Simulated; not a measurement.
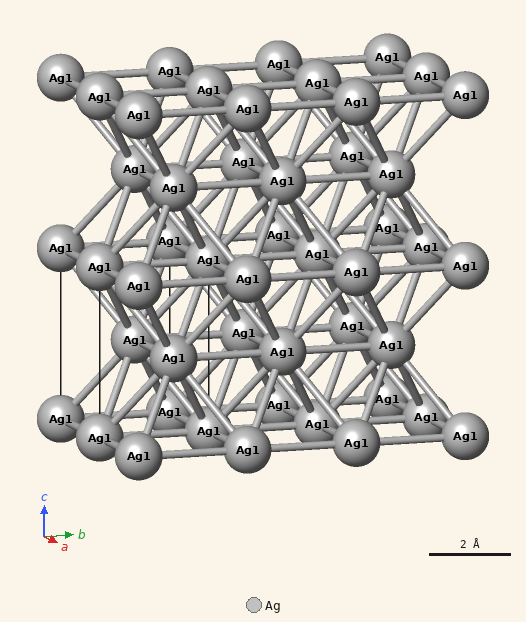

*The structure as given in the input (ball-and-stick view of the cell 2 times as large as that of the calculation, set on its symmetry axes, repeated 2 × 3 × 2, seen slightly off an axis; atoms are numbered from 1 in the order of the input).*

Near neighbours in the crystal (not all of them lie inside the picture): Ag has 12 Ag at 2.88 to 2.97 Å.

Geometry relaxation, with input and output: Ag

- system: Ag (1 atom in the cell)
- method: DFT PBE, scalar-relativistic, plane waves, PAW, no spin polarisation

The structure derives from a Materials Project entry. It belongs to a series of runs on one base structure; here: 3 of 3 Li taken out, relaxed. Figures and captions count atoms from 1; the log counts them from 0 in places.

Log
```
Engine: dft, x86_64-unknown-linux-gnu
Pseudopotentials: kind: paw
Pseudopotential: Ag, paw, valence charge 19, recommended cutoff 420 eV (normal), Ag.paw
Functional definition: PBE
  parameter kappa = 0.804
  parameter beta = 0.06672455060314922
  exchange = pbe_x(kappa = kappa, mu = beta*pi^2/3)
  correlation = pbe_c(beta = beta)
Crystal: 1 atoms, lattice volume = 17.965 Å³
Basis set: ecut = 420 eV, 347 PW (Γ), exchange–correlation on 40×40×40 points (8 copies of the dense FFT grid, shifted against one another)
Bands: 14, of which v1, the nominal top of the filled ones, is band 10 counted from 1 (9 counted from 0)
Symmetry: 16 space group operations
Space group: I4/mmm (ITA 139), of the structure as read, at distance tolerance 2.6e-5 Å
k-points: 480 of 5832
Non-local potential: Ag, projectors of the file, l = 0: 3, l = 1: 2, l = 2: 2, l = 3: 1
PAW form: soft (Blöchl's): semilocal exchange-correlation on the pseudo side does not see the compensation charge
PAW one-centre angular grid: Ag, 590 points (default); XC on 64 Gauss nodes
Initial density: superposition of atomic densities (neutral atoms: chi_scale 0, normalization atom), corrected by the library's trained network
Initial wavefunctions: pseudopotential atomic-orbital guess
Functional: x = pbe(κ = 0.804, μ = 0.2195149727645171), c = pbe(β = 0.06672455060314922)
SCF iter   1: F=—  HF=-7590.551305 eV  |F-HF|=—  |Δ(HF+E_count)|=         —  Δρ=8.04e-4  dr2=2.52e-5  ethr=1.77e-3  ⟨swp⟩=4.8  Hψ=33621  notcnv=0
preconditioner: auto → none  [metal: Δε(μ)=0.031 eV  Ē_g=15.752 eV  σ=0.100 eV  W_gap=0.17  n_scr=8 (ndim 8)  ℏωp=29.1 eV  f_vac=0.000  D(μ)=0.21/eV (n_scr^D=0)  sad-step TF]
SCF iter   2: F=—  HF=-7590.551510 eV  |F-HF|=—  |Δ(HF+E_count)|=   2.05e-4  Δρ=4.34e-4  dr2=6.49e-6  ethr=1.32e-7  ⟨swp⟩=2.1  Hψ=15142  notcnv=0
SCF iter   3: F=—  HF=-7590.551546 eV  |F-HF|=—  |Δ(HF+E_count)|=   3.63e-5  Δρ=9.09e-5  dr2=7.93e-7  ethr=3.42e-8  ⟨swp⟩=2.0  Hψ=9153  notcnv=0
iter 4 did not close the SCF: its close was put off for the readings that it lacked (scf_convergence_deferred on its scf_iter line)
SCF iter   4: F=-7590.551547 eV  HF=-7590.551547 eV  |F-HF|=3.42e-8  |Δ(HF+E_count)|=   6.62e-7  Δρ=2.54e-5  dr2=7.71e-8  ethr=4.17e-9  ⟨swp⟩=2.0  Hψ=9192  notcnv=0
iter 5 did not close the SCF: its close was put off for the readings that it lacked (scf_convergence_deferred on its scf_iter line)
SCF iter   5: F=-7590.551547 eV  HF=-7590.551547 eV  |F-HF|=3.82e-11  |Δ(HF+E_count)|=   3.41e-9  Δρ=4.64e-6  dr2=2.14e-9  ethr=4.06e-10  ⟨swp⟩=2.7  Hψ=10952  notcnv=0
SCF iter   6: F=-7590.551547 eV  HF=-7590.551547 eV  |F-HF|=0.00e0  |Δ(HF+E_count)|=  9.28e-10  Δρ=4.94e-7  dr2=2.25e-11  ethr=1.13e-11  ⟨swp⟩=4.8  Hψ=33843  notcnv=0
SCF 1 converged in 6 iterations: F = -7590.551547 eV  dr2 = 2.25e-11
  greatest PAW one-centre occupation: 1.000 electrons in one spin orbital (limit 2), on the Ag atom at site 0 (counted from 0), in its partial waves of l = 0
relax step   1: F+E_penalty+E_count = -7590.55154704 eV  Δ(F+E_penalty+E_count) = +0.000e0 eV  max|allowed force component| = 0.000e0 eV/Å  Δτ_max = 0.0000 Å  P = -0.562 GPa  Ω = 17.965 Å³  (6 SCF iters, accepted)
Crystal: 1 atoms, lattice volume = 17.741 Å³
Basis set: ecut = 420 eV, 331 PW (Γ), exchange–correlation on 40×40×40 points (8 copies of the dense FFT grid, shifted against one another)
Initial density: handed on by an earlier stage of this run
Initial wavefunctions: those handed on with the density
iter 1 solved again at ethr=2.69e-6 eV; its pass at ethr=3.10e-3 eV (dr2=5.11e-4 eV) is discarded
SCF iter   1: F=—  HF=-7590.555053 eV  |F-HF|=—  |Δ(HF+E_count)|=         —  Δρ=1.38e-3  dr2=3.30e-4  ethr=2.69e-6  ⟨swp⟩=2.0  Hψ=48307  notcnv=0
preconditioner: auto → none  [metal: Δε(μ)=0.045 eV  Ē_g=15.851 eV  σ=0.100 eV  W_gap=0.25  n_scr=8 (ndim 8)  ℏωp=29.2 eV  f_vac=0.000  D(μ)=0.22/eV (n_scr^D=0)]
SCF iter   2: F=—  HF=-7590.554982 eV  |F-HF|=—  |Δ(HF+E_count)|=   7.05e-5  Δρ=7.89e-4  dr2=5.89e-5  ethr=1.74e-6  ⟨swp⟩=2.1  Hψ=9471  notcnv=0
SCF iter   3: F=—  HF=-7590.554964 eV  |F-HF|=—  |Δ(HF+E_count)|=   1.84e-5  Δρ=2.70e-4  dr2=6.27e-6  ethr=3.10e-7  ⟨swp⟩=2.4  Hψ=10237  notcnv=0
SCF iter   4: F=-7590.554964 eV  HF=-7590.554964 eV  |F-HF|=4.40e-8  |Δ(HF+E_count)|=   4.20e-7  Δρ=4.17e-5  dr2=9.86e-8  ethr=5.26e-10  ⟨swp⟩=5.5  Hψ=36914  notcnv=0
SCF 2 converged in 4 iterations: F = -7590.554964 eV  dr2 = 9.86e-8
relax step   2: F+E_penalty+E_count = -7590.55496365 eV  Δ(F+E_penalty+E_count) = -3.417e-3 eV  max|allowed force component| = 0.000e0 eV/Å  Δτ_max = 0.0000 Å  P = +0.517 GPa  Ω = 17.741 Å³  energy of the carried Pulay correction = +8.987e-5 eV  (4 SCF iters, dr2 threshold 1.00e-7 eV, accepted)
Crystal: 1 atoms, lattice volume = 17.901 Å³
Basis set: ecut = 420 eV, 339 PW (Γ), exchange–correlation on 40×40×40 points (8 copies of the dense FFT grid, shifted against one another)
iter 1 solved again at ethr=1.32e-6 eV; its pass at ethr=3.10e-3 eV (dr2=2.51e-4 eV) is discarded
SCF iter   1: F=—  HF=-7590.556620 eV  |F-HF|=—  |Δ(HF+E_count)|=         —  Δρ=1.38e-3  dr2=2.46e-4  ethr=1.32e-6  ⟨swp⟩=1.4  Hψ=50066  notcnv=0
preconditioner: auto → none  [metal: Δε(μ)=0.016 eV  Ē_g=15.786 eV  σ=0.100 eV  W_gap=0.09  n_scr=8 (ndim 8)  ℏωp=29.1 eV  f_vac=0.000  D(μ)=0.22/eV (n_scr^D=0)]
SCF iter   2: F=—  HF=-7590.556574 eV  |F-HF|=—  |Δ(HF+E_count)|=   4.60e-5  Δρ=7.08e-4  dr2=4.43e-5  ethr=1.30e-6  ⟨swp⟩=2.0  Hψ=9208  notcnv=0
SCF iter   3: F=—  HF=-7590.556557 eV  |F-HF|=—  |Δ(HF+E_count)|=   1.78e-5  Δρ=3.00e-4  dr2=8.62e-6  ethr=2.33e-7  ⟨swp⟩=2.3  Hψ=10086  notcnv=0
SCF iter   4: F=—  HF=-7590.556556 eV  |F-HF|=—  |Δ(HF+E_count)|=   4.35e-7  Δρ=6.37e-5  dr2=2.24e-7  ethr=4.54e-8  ⟨swp⟩=2.1  Hψ=9391  notcnv=0
SCF iter   5: F=-7590.556556 eV  HF=-7590.556556 eV  |F-HF|=9.79e-10  |Δ(HF+E_count)|=   1.20e-7  Δρ=4.91e-6  dr2=1.45e-9  ethr=5.26e-10  ⟨swp⟩=7.3  Hψ=38498  notcnv=0
SCF 3 converged in 5 iterations: F = -7590.556556 eV  dr2 = 1.45e-9
relax step   3: F+E_penalty+E_count = -7590.55655634 eV  Δ(F+E_penalty+E_count) = -1.593e-3 eV  max|allowed force component| = 0.000e0 eV/Å  Δτ_max = 0.0000 Å  P = -0.334 GPa  Ω = 17.901 Å³  energy of the carried Pulay correction = +2.507e-5 eV  (5 SCF iters, dr2 threshold 1.00e-7 eV, accepted)
Crystal: 1 atoms, lattice volume = 17.831 Å³
iter 1 solved again at ethr=2.35e-7 eV; its pass at ethr=3.10e-3 eV (dr2=4.46e-5 eV) is discarded
SCF iter   1: F=—  HF=-7590.556700 eV  |F-HF|=—  |Δ(HF+E_count)|=         —  Δρ=3.93e-4  dr2=2.98e-5  ethr=2.35e-7  ⟨swp⟩=2.1  Hψ=42658  notcnv=0
preconditioner: auto → none  [insulator: Δε(μ)=0.133 eV  Ē_g=15.815 eV  σ=0.100 eV  W_gap=0.58  n_scr=8 (ndim 8)  ℏωp=29.2 eV  f_vac=0.000  D(μ)=0.21/eV (n_scr^D=0)  ε∞_Penn≈4.4]
SCF iter   2: F=—  HF=-7590.556694 eV  |F-HF|=—  |Δ(HF+E_count)|=   6.04e-6  Δρ=2.32e-4  dr2=5.32e-6  ethr=1.57e-7  ⟨swp⟩=2.1  Hψ=9513  notcnv=0
SCF iter   3: F=—  HF=-7590.556692 eV  |F-HF|=—  |Δ(HF+E_count)|=   1.63e-6  Δρ=6.69e-5  dr2=4.17e-7  ethr=2.80e-8  ⟨swp⟩=2.4  Hψ=10068  notcnv=0
SCF iter   4: F=-7590.556692 eV  HF=-7590.556692 eV  |F-HF|=1.45e-9  |Δ(HF+E_count)|=   6.62e-8  Δρ=7.05e-6  dr2=2.78e-9  ethr=5.26e-10  ⟨swp⟩=6.3  Hψ=30478  notcnv=0
SCF 4 converged in 4 iterations: F = -7590.556692 eV  dr2 = 2.78e-9
relax step   4: F+E_penalty+E_count = -7590.55669241 eV  Δ(F+E_penalty+E_count) = -1.361e-4 eV  max|allowed force component| = 0.000e0 eV/Å  Δτ_max = 0.0000 Å  P = +0.019 GPa  Ω = 17.831 Å³  energy of the carried Pulay correction = +5.329e-5 eV  (4 SCF iters, dr2 threshold 1.00e-7 eV, accepted)
Initial wavefunctions: pseudopotential atomic-orbital guess (no wavefunctions were taken with the density)
iter 1 solved again at ethr=4.07e-9 eV; its pass at ethr=3.10e-3 eV (dr2=7.73e-7 eV) is discarded
SCF iter   1: F=—  HF=-7590.556609 eV  |F-HF|=—  |Δ(HF+E_count)|=         —  Δρ=1.20e-4  dr2=3.68e-7  ethr=4.07e-9  ⟨swp⟩=3.1  Hψ=52705  notcnv=0
preconditioner: auto → none  [insulator: Δε(μ)=0.132 eV  Ē_g=15.819 eV  σ=0.100 eV  W_gap=0.58  n_scr=8 (ndim 8)  ℏωp=29.2 eV  f_vac=0.000  D(μ)=0.21/eV (n_scr^D=0)  ε∞_Penn≈4.4]
SCF iter   2: F=—  HF=-7590.556611 eV  |F-HF|=—  |Δ(HF+E_count)|=   1.86e-6  Δρ=5.58e-5  dr2=7.26e-8  ethr=1.94e-9  ⟨swp⟩=2.0  Hψ=10466  notcnv=0
SCF iter   3: F=—  HF=-7590.556611 eV  |F-HF|=—  |Δ(HF+E_count)|=   4.51e-7  Δρ=1.08e-5  dr2=1.36e-8  ethr=3.82e-10  ⟨swp⟩=2.2  Hψ=10054  notcnv=0
SCF iter   4: F=—  HF=-7590.556611 eV  |F-HF|=—  |Δ(HF+E_count)|=  1.41e-10  Δρ=3.65e-6  dr2=4.28e-10  ethr=7.15e-11  ⟨swp⟩=2.1  Hψ=9465  notcnv=0
SCF iter   5: F=-7590.556611 eV  HF=-7590.556611 eV  |F-HF|=1.64e-11  |Δ(HF+E_count)|=   2.51e-9  Δρ=3.27e-7  dr2=4.05e-12  ethr=1.00e-12  ⟨swp⟩=5.1  Hψ=25027  notcnv=0
SCF 5 converged in 5 iterations: F = -7590.556611 eV  dr2 = 4.05e-12
relax step   5: F+E_penalty+E_count = -7590.55661097 eV  Δ(F+E_penalty+E_count) = +8.144e-5 eV  max|allowed force component| = 0.000e0 eV/Å  Δτ_max = 0.0000 Å  P = +0.015 GPa  Ω = 17.831 Å³  stress off target by 4.65e-2 GPa  SCF on the basis re-selected at this cell (its energy is not comparable with the rows above)  (5 SCF iters)
```

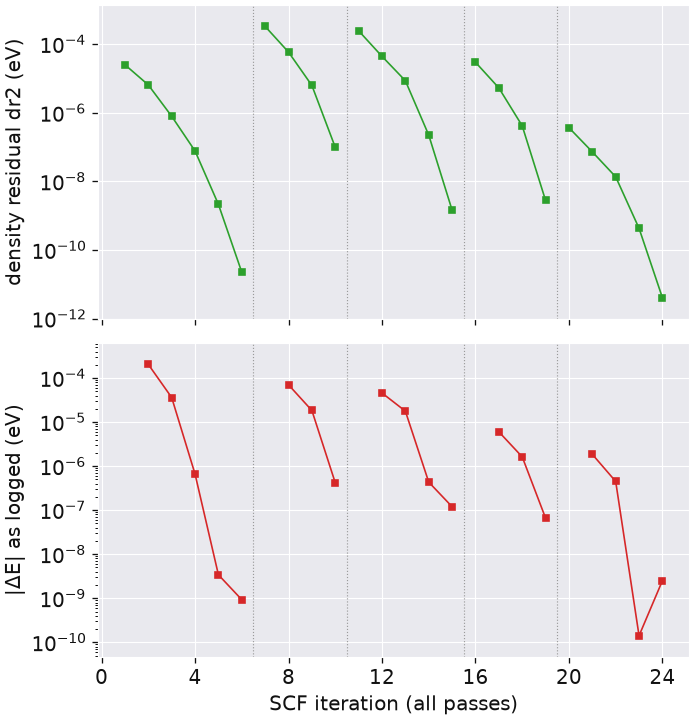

*Convergence of the self-consistent field: density residual dr2 and size of the energy change against the SCF iteration. The dotted lines part the SCF passes of the relaxation: geometry steps, rejected trials and re-solves on a re-selected basis.*

The 5 passes take 4 to 6 iterations each, 24 in all.

```
basis re-selected at this cell: Δ(F+E_penalty+E_count) = +8.144e-5 eV, ΔP = -0.004 GPa vs the last step (what re-selecting the basis moved, of the pressure what is left beyond the Pulay correction that the steps carried, after the strain that the cell walked since its last selection, with what the two solves' SCF thresholds leave and, on support functions, any second-order correction that the steps lacked; it is no measure of the basis error at this ecutwfc). This SCF's stress stands 4.65e-2 GPa from its target on what of the cell is left free (relax.cell.stress_tol is 1.20e-1 GPa) and its largest allowed force component is 0.00e0 eV/Å (relax.f_tol is 2.50e-2 eV/Å): within both
SCF converged after 5 iterations
Free energy (F): -7590.556611 eV
Harris-Foulkes:  -7590.556611 eV  (|F-HF|=1.64e-11)
Internal energy: -7590.555538 eV  (E = F + TS)
E sigma→0 (E₀):  -7590.556075 eV
Entropy (-TS):   -0.001073 eV (-1.073 meV/atom)
Fermi energy:    16.341174 eV
--- Per-component energies (eV) ---
  E_band       = -250.520363
  E_kinetic    = 526.980009
  E_local      = -2263.327792  (includes V_loc(G=0)·N_el)
  E_nonlocal   = 80.040383
  E_hartree    = 1026.005582
  E_xc         = -184.727104
  E_vxc        = -234.702833  (∫ρ·V_xc dr)
  E_paw        = -3902.015994  (= ΣΔE_a)
  E_vpaw       = -411.521641  (= ΣTr[D̂ρ^β])
  E_aug_tail   = 0.000328  (compensation charges beyond the density's cutoff)
  E_ewald      = -2873.510951
  E_smearing   = -0.001073  (= −TS)
  E_closure    = -0.000000  (closes the sum)
  Σ components = -7590.556611   (vs F -7590.556611, Δ=0.00e0)
--- Forces (eV/Å), atoms counted from 1 ---
  atom   1  Ag     0.00000000     0.00000000     0.00000000
  max |Σ_I F_I| component: 1.97e-31 eV/Å
--- Stress (GPa, compression-positive) ---
       -0.001104       0.000000       0.000000
        0.000000      -0.001104      -0.000000
        0.000000      -0.000000       0.046483
  P = ⅓ Tr σ = 0.0148 GPa (0.148 kbar)
--- Band table (eV; the first three rows and the last of 480) ---
  k-point 0: bands = ["-75.4788", "-38.8840", "-38.8840", "-38.8839", "8.9130", "11.7407", "11.7407", "11.7481", "12.6986", "12.7063", "32.1644", "35.4850", "35.4850", "35.4999"]
  k-point 1: bands = ["-75.4782", "-38.8880", "-38.8856", "-38.8855", "9.0377", "11.6937", "11.7847", "11.7918", "12.6536", "12.7247", "32.1967", "35.0014", "35.1558", "35.1689"]
  k-point 2: bands = ["-75.4766", "-38.8996", "-38.8901", "-38.8901", "9.3993", "11.5607", "11.9146", "11.9208", "12.5311", "12.7832", "32.2836", "34.0836", "34.2024", "34.2128"]
  k-point 479: bands = ["-75.4604", "-39.0146", "-38.9372", "-38.9372", "10.2250", "10.3521", "13.4105", "13.6345", "13.6345", "18.0216", "22.7941", "26.7811", "26.7811", "32.9409"]
--- Relaxed structure (4 steps of the walk, 4 accepted, 1 SCFs on fresh bases) ---
  F+E_penalty+E_count = -7590.55661097 eV   max|allowed force component| = 0.000e0 eV/Å   (the final SCF, on the basis selected at the relaxed cell)
  cell:  # Å, volume = 17.8307 Å³
    - [-1.4668359959611705, 1.4668359959611705, 2.0717824115758265]
    - [1.4668359959611705, -1.4668359959611705, 2.0717824115758265]
    - [1.4668359959611705, 1.4668359959611705, -2.0717824115758265]
  atoms:
    - { symbol: Ag, position: [0.0, 0.0, 0.0] }
```

Trajectory as extended XYZ (Å, eV, eV/Å), 5 frames, from step=1 to step=5
```
1
Lattice="-1.4421 1.4421 2.1596 1.4421 -1.4421 2.1596 1.4421 1.4421 -2.1596" Properties=species:S:1:pos:R:3:forces:R:3 step=1 energy=-7590.55155 pressure_GPa=-0.56
Ag    0.0000    0.0000    0.0000    0.0000   0.0000   0.0000
1
Lattice="-1.4479 1.4479 2.1155 1.4479 -1.4479 2.1155 1.4479 1.4479 -2.1155" Properties=species:S:1:pos:R:3:forces:R:3 step=2 energy=-7590.55496 pressure_GPa=0.52
Ag    0.0000    0.0000    0.0000    0.0000   0.0000   0.0000
1
Lattice="-1.4709 1.4709 2.0684 1.4709 -1.4709 2.0684 1.4709 1.4709 -2.0684" Properties=species:S:1:pos:R:3:forces:R:3 step=3 energy=-7590.55656 pressure_GPa=-0.33
Ag    0.0000    0.0000    0.0000    0.0000   0.0000   0.0000
1
Lattice="-1.4668 1.4668 2.0718 1.4668 -1.4668 2.0718 1.4668 1.4668 -2.0718" Properties=species:S:1:pos:R:3:forces:R:3 step=4 energy=-7590.55669 pressure_GPa=0.02
Ag    0.0000    0.0000    0.0000    0.0000   0.0000   0.0000
1
Lattice="-1.4668 1.4668 2.0718 1.4668 -1.4668 2.0718 1.4668 1.4668 -2.0718" Properties=species:S:1:pos:R:3:forces:R:3 step=5 energy=-7590.55661 pressure_GPa=0.01
Ag    0.0000    0.0000    0.0000    0.0000   0.0000   0.0000
```

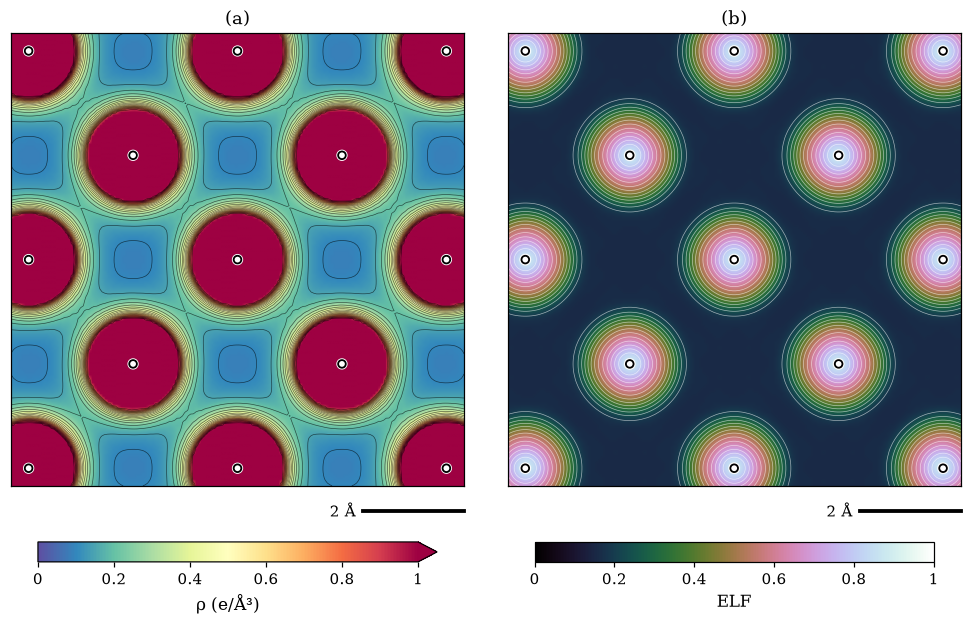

*(a) valence pseudo-density; (b) electron localisation function on the (010) plane of the conventional cell. Circles mark the nuclei in the plane (Ag).*

The plane passes through Ag nuclei. Ag–Ag (2.93 Å): ρ is about 0.2 e/Å³ halfway; the ELF is about 0.15 at the midpoint; no localised pair between them. Away from the nuclei the density in this plane falls to 0.09 e/Å³ at its lowest. The strong features right at Ag lie inside the PAW spheres (semicore, d or f shells) and say nothing about bonding. In a PAW calculation such maps are meaningful between the atoms, not at the nuclei.

This output came from the following input.

Input file
```yaml
crystal:
  lattice:
    - [-1.4421018425, 1.4421018425, 2.1596359033]
    - [1.4421018425, -1.4421018425, 2.1596359033]
    - [1.4421018425, 1.4421018425, -2.1596359033]
  atoms:
    - { symbol: Ag, position: [0.0, 0.0, 0.0] }
basis:
  ecutwfc: 420
kpoints:
  mp_grid: { grid: [18, 18, 18] }
hamiltonian:
  xc: pbe
scf:
  occupations: { method: gaussian, width: 0.1 }
output:
  forces: true
  stress: true
  eigenvalues: true
  write_density: true
  write_potential: true
  elf: true
  volumetric_format: npy
relax:
  adjacent_minimum: "off"
  f_tol: 0.025
  max_steps: 70
  cell: { stress_tol: 0.12 }
```

Command:
```bash
dft run input.yaml --threads 2 --pin off --max-ram 5120MiB --backend cpu --events-out ev --progress --plain --runs-dir out
```

Summary

```tsv
quantity	value
outcome	converged
space group (tolerance 0.01 Å)	I4/mmm (139) → Fm-3m (225)
electrons treated	19
free energy	−7590.5566 eV
Fermi energy	16.341 eV
gap on the k-point mesh	none (metallic)
pressure	0.01 GPa
final volume	17.83 Å³
largest force (length of the vector) at the end	under 0.001 eV/Å
final cell	a = 2.932 Å, b = 2.932 Å, c = 2.932 Å, α = 119.96°, β = 119.96°, γ = 90.07°
hardware	2 threads of Intel Xeon (Sapphire Rapids), 16 GiB of memory available, shared host
wall time	12 s (CPU time 23 s)
peak memory	0.49 GiB
```
